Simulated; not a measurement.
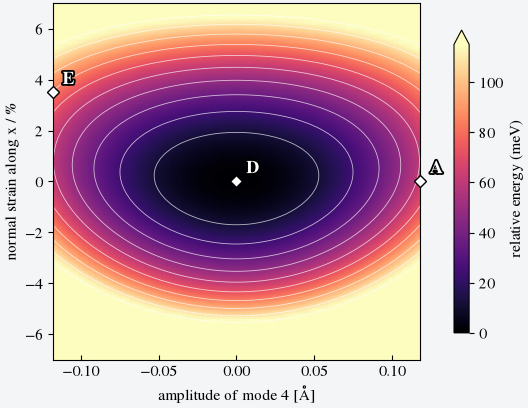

HfB (Fm-3m, No. 225; 2 atoms in the cell). 
- The energy is mapped over a normal mode and a strain (zone-centre modes of the 2-atom cell of this scan) (x, y and z along the cube axes).
- Coordinates scanned: (1) amplitude of mode 4 (453 cm⁻¹), largest displacement in the unstrained cell; (2) normal strain along x.
- Nothing is relaxed (the pattern is fixed in fractional coordinates).
- The scan uses a 5 × 5 grid; 15 points were computed and 10 follow by symmetry.
- Points are written as (first, second).
- Energies: meV per cell, counted from the lowest grid point.
- Level of theory: DFT PBE, scalar-relativistic, plane waves, PAW. Settings: cutoff 520 eV, k-mesh 16×16×16, gaussian smearing 0.15 eV, no spin polarisation.

Drawn: a smooth colour map with a few white contour lines, one colour for all values above the top of the scale, lettered points. Between grid points the surface is interpolated.

> Rank the lettered points by energy, lowest first.

D (0 meV), A (63 meV), E (83 meV).

Timing: the run behind this (2 atoms in its input) took 4.8 min (wall time) on one thread of Arm Neoverse V1. The command was `dft run input.yaml --threads 1 --pin off --max-ram 2048MiB --backend cpu --events-out ev --progress --plain --runs-dir out`. The host was shared, and the program was a development build.
